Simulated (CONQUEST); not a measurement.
**Sr$_{3}$SnO: 7 runs along one coordinate**

System: Sr$_{3}$SnO (Pm-3m, 5 atoms in the cell).
Method: Kohn-Sham DFT of a periodic cell, LDA, PseudoDojo NC LDA, no spin polarisation (CONQUEST 1.3).

The 7 runs differ only in the geometry, by an even scaling of the cell at fixed fractional positions. The structure derives from an entry of the Crystallography Open Database.

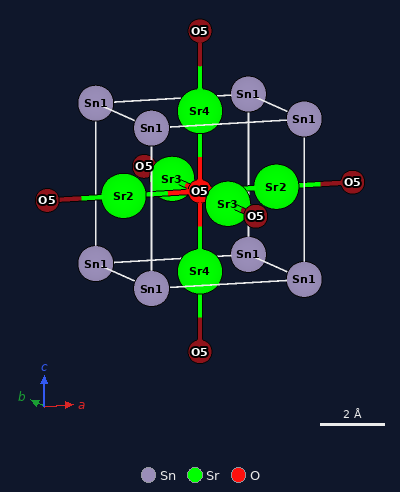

Figure 1. The structure of run 4 (ball-and-stick view of the cell of the calculation, seen slightly off an axis; neighbours outside the cell are drawn fainter; atoms are numbered from 1 in the order of the input).

**Input of run 4**
```
IO.Title Sr3SnO
IO.Coordinates coords.dat
IO.FractionalAtomicCoords T
IO.Iprint 2
IO.Iprint_init 1
General.NumberOfSpecies 3
General.PseudopotentialType hamann
AtomMove.TypeOfRun static
AtomMove.FullStress T
Grid.PointsAlongX 60
Grid.PointsAlongY 60
Grid.PointsAlongZ 60
DM.SolutionMethod diagon
Diag.MPMesh T
Diag.GammaCentred T
Diag.MPMeshX 5
Diag.MPMeshY 5
Diag.MPMeshZ 5
Diag.kT 0.00183747
minE.SCTolerance 1e-6
SC.MaxIters 100
IO.AtomChargeOutput T
%block ChemicalSpeciesLabel
1 118.710 Sn
2 87.620 Sr
3 16.000 O
%endblock
```

Command:
```bash
Conquest
```

Lattice vectors (Å) and fractional positions of run 4:
```
   5.120000    0.000000    0.000000
   0.000000    5.120000    0.000000
   0.000000    0.000000    5.120000
Sn  0.000000  0.000000  0.000000
Sr  0.000000  0.500000  0.500000
Sr  0.500000  0.000000  0.500000
Sr  0.500000  0.500000  0.000000
O   0.500000  0.500000  0.500000
```

Run 3 has the same physical settings and fractional positions; its lattice vectors (Å) are:
```
   5.085637    0.000000    0.000000
   0.000000    5.085637    0.000000
   0.000000    0.000000    5.085637
```

**Results, with one run withheld**

| run | volume per atom (Å³) | free energy per atom, from the lowest run given (meV) | pressure (GPa) |
| --- | --- | --- | --- |
| 1 | 25.233 | 1.58 | 1.01 |
| 2 | 25.770 | 0.00 | −0.17 |
| 3 | 26.307 | ? | ? |
| 4 | 26.844 | 8.74 | −2.29 |
| 5 | 27.380 | 17.88 | −3.12 |
| 6 | 27.917 | 29.29 | −3.65 |
| 7 | 28.454 | 42.82 | −4.45 |

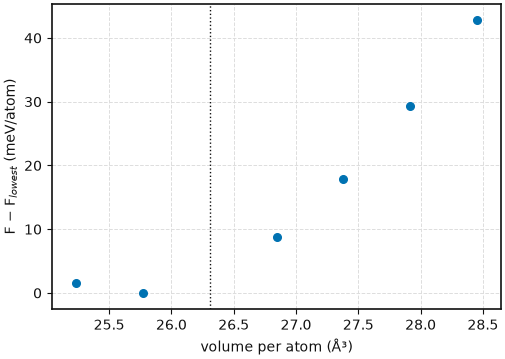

Figure 2. Free energy per atom of the runs given; the dotted line marks run 3.

Fit the runs given and predict run 3.

A cubic polynomial in V^(−2/3) (the Birch–Murnaghan form), fitted to the 6 runs given, misses them by at most 0.05 meV per atom. With x = V^(−2/3) − 0.11141 Å⁻², it reads F = 9.4591 − 5368.1 x + 7.1435e+05 x² + 1.2297e+07 x³ (meV per atom). At run 3 it gives 2.62 meV per atom, and the run itself gives 2.68. The slope of the fit gives a pressure −dF/dV of −1.34 GPa there, and the run prints −1.45 GPa. The two needn't agree exactly: the fit is approximate, and the printed stress carries an error of its own. The fit has its minimum at 25.689 Å³ per atom, where V d²F/dV² gives 61.6 GPa: the bulk modulus at this level, since symmetry fixes the shape and the positions.

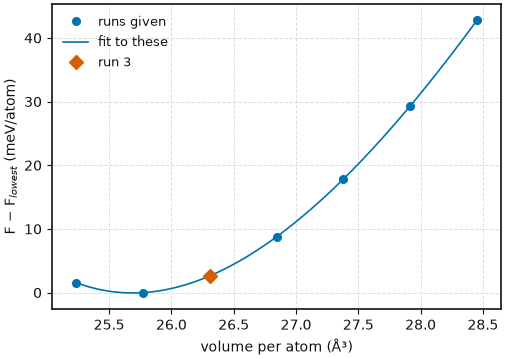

Figure 3. The fit and the withheld run.

**Some lines of the output (run 3)**
```
[...]
          DFT Total Energy                 :      -198.083184384605602 Ha
          Free Energy (E-TS)               :      -198.085839082910354 Ha
          DFT Total Energy                 :      -198.076793473506086 Ha
          Free Energy (E-TS)               :      -198.083746609015890 Ha
          DFT Total Energy                 :      -198.083600584107330 Ha
          Free Energy (E-TS)               :      -198.083734944435975 Ha
          DFT Total Energy                 :      -198.083627887214732 Ha
          Free Energy (E-TS)               :      -198.083731898237914 Ha
          DFT Total Energy                 :      -198.083637149143044 Ha
          Free Energy (E-TS)               :      -198.083732008070314 Ha
          DFT Total Energy                 :      -198.083638430226671 Ha
      | Free Energy as E-TS      =      -198.083732008070314 Ha
      |* DFT total energy        =      -198.083638430226671 Ha
    force: Average pressure:     -1.44630415 GPa
```

Notes: Also noted for this run: readDiagInfo: matrix size is a prime number 73; readDiagInfo: prime: set block_size_c = block_size_r = 1. With a small basis of atomic orbitals these values can differ much from converged plane-wave results.

Timing: 7 timed runs behind this (LDA equation of state) took 2.6 to 2.9 min of wall time each (median 2.9 min), on one thread of Intel Xeon Platinum 8259CL (Skylake/Cascade Lake). The hosts were shared, so the times are rough.
